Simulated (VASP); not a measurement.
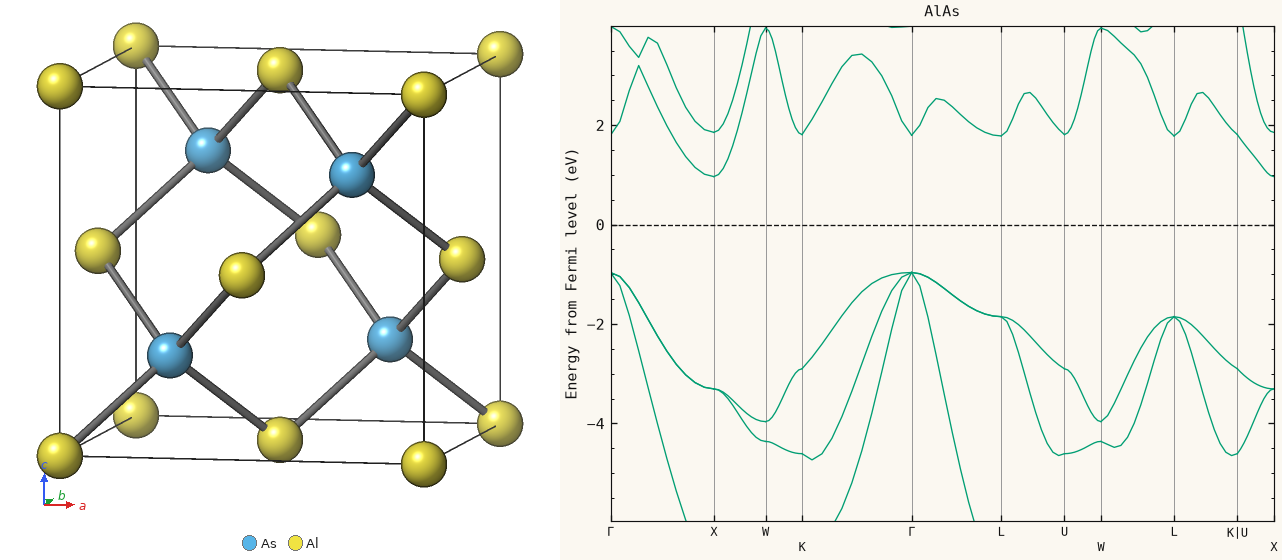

Band structure, beside the structure. Energies are counted from the Fermi level, put mid-gap where there is a gap.

The material is zincblende AlAs, space group F-43m (No. 216), 2 atoms in the primitive cell; cubic a = 5.661 Å.

Computed with VASP: HSE03, VASP PAW PBE potentials, release 64 (As, Al), no spin polarisation, no spin-orbit coupling, 6×6×6 k mesh, 520 eV cutoff, Gaussian smearing of 0.02 eV.

Q: Is there a gap? Give its size, its kind and where the band edges lie.

A: The bands leave a gap. The gap along this path is 1.93 eV and indirect, from the valence-band top at Γ to the conduction-band bottom at X; the smallest direct gap is 2.76 eV, at Γ.

Q: How much do the top valence band and the lowest conduction band disperse along the path?

A: The top valence band spans 3.0 eV and the lowest conduction band 3.0 eV.

Q: What are the direct gaps at U, K and L?

A: The direct gaps are 4.71 eV at U, 4.71 eV at K and 3.64 eV at L.

Q: How many bands meet at the valence-band top?

A: Three bands meet at the valence-band top at Γ: it is triply degenerate (spin aside).

The PAW data sets were made with another functional. Spin-orbit coupling is left out, which matters for As. The k mesh is thin for exact exchange.

The HSE03 band structure behind this (2 atoms in its input) took 12 min of wall time on 4 MPI ranks of Intel Xeon Platinum 8488C (Sapphire Rapids). Launch command: `mpirun -np 4 vasp_std > vasp.out`. The host was shared, so the time is rough.
